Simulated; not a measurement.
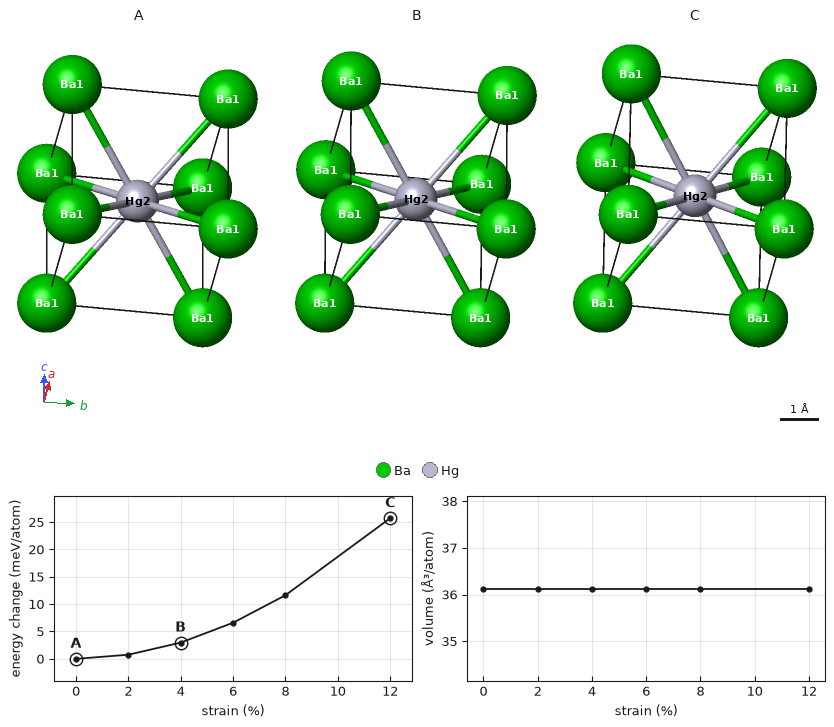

Members of a series of calculations on a crystal of BaHg (set up in Pm-3m), marked on the first curve. A ball-and-stick model of the cell of the calculation, seen from a free direction.

Computed with DFT r2SCAN, scalar-relativistic, plane waves, PAW. (plane-wave cutoff 500 eV; k-point mesh 10 × 10 × 10; occupations gaussian; smearing width 0.1 eV; no spin polarisation)

Q: Which kind of strain is it, and how does the structure respond?

A: Shear of c along a, cell held, atoms relaxed. A (strain 0.0 %): energy change 0.0 meV/atom, volume 36.13 Å³ per atom. B (strain 4.0 %): energy change 3.0 meV/atom, volume 36.13 Å³ per atom. C (strain 12.0 %): energy change 25.7 meV/atom, volume 36.13 Å³ per atom. The rest compares A with C. The drawn cell changes at constant volume: a = b unchanged at 4.165 Å, c 4.165 → 4.195 Å (+0.7 %), β 90.0° → 83.2°. Near-neighbour distances before and after: Ba–Hg 3.607 → 3.469 to 3.757 Å.

Run times: 6 of the runs behind this (r2SCAN single point; inputs of 2 atoms) took 12 to 74 s of wall time each (median 73 s), on one thread (processor not recorded). The program was a development build.
